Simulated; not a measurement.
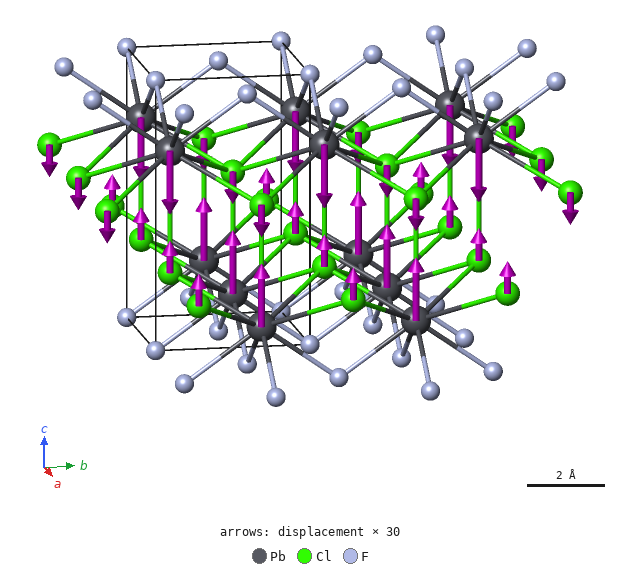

A relaxation of crystalline PbClF (set up in P4/nmm). The starting structure is drawn; purple arrows show the displacements (the part carried along by the change of the cell is left out), magnified 30 times.

The picture is a ball-and-stick view of the cell of the calculation, repeated 2 × 2 × 1 with one cell outlined, seen slightly off an axis.

These are results of an electronic-structure code, DFT PBE+D3(BJ), scalar-relativistic, plane waves, PAW, not measurements.

Input
```yaml
crystal:
  lattice:
    - [4.106, 0.0, 0.0]
    - [0.0, 4.106, 0.0]
    - [0.0, 0.0, 7.23]
  atoms:
    - { symbol: Pb, position: [0.0, 0.5, 0.2] }
    - { symbol: Pb, position: [0.5, 0.0, 0.8] }
    - { symbol: Cl, position: [0.0, 0.5, 0.65] }
    - { symbol: Cl, position: [0.5, 0.0, 0.35] }
    - { symbol: F, position: [0.0, 0.0, 0.0] }
    - { symbol: F, position: [0.5, 0.5, 0.0] }
basis:
  ecutwfc: 420
kpoints:
  mp_grid: { grid: [6, 6, 4] }
hamiltonian:
  xc: pbe
  dispersion: d3bj
scf:
  occupations: { method: gaussian, width: 0.02 }
output:
  forces: true
  stress: true
  eigenvalues: true
  write_density: true
  write_potential: true
  elf: true
  volumetric_format: npy
relax:
  adjacent_minimum: "off"
  f_tol: 0.02
  max_steps: 70
  cell: { stress_tol: 0.1 }
```

Command:
```bash
dft run input.yaml --threads 2 --pin off --max-ram 5120MiB --backend cpu --events-out ev --progress --plain --runs-dir out
```

Q: What did the optimiser do to the structure, and how much energy did it gain?

A: After 3 accepted moves (4 points after the start) the energy has fallen by 5.8 meV per atom. The largest force component goes from 0.54 to 0.0052 eV/Å. Pressure: 1.16 GPa at the start and 0.00 GPa at the end. At 1 point the geometry stayed and the basis and grid were re-selected for the new cell (energy shift of 0.2 meV per atom at most each time). The largest moves relative to the cell, 0.057 Å, are those of Pb1 and Pb2. Pb2 goes along −c. By element the largest moves are Pb 0.057 Å, Cl 0.029 Å. F stays in place. The drawn cell changes as follows: a = b 4.106 → 4.111 Å (+0.1 %), c 7.230 → 7.258 Å (+0.4 %); the volume changes by +0.6 %. Near-neighbour distances that change, for instance: Pb1–Cl3 3.253 → 3.180 Å, Pb1–F5 2.511 → 2.549 Å, Pb1–Cl4 3.099 → 3.094 Å. Among the angles between lasting bonds that change: F5–Pb1–F5 109.7° → 107.5°, Pb1–F5–Pb1 109.7° → 107.5°. The space group stays P4/nmm (No. 129). The run took 18 s on 2 threads of Arm Neoverse V2, with other jobs on the host, peak memory 0.46 GiB.
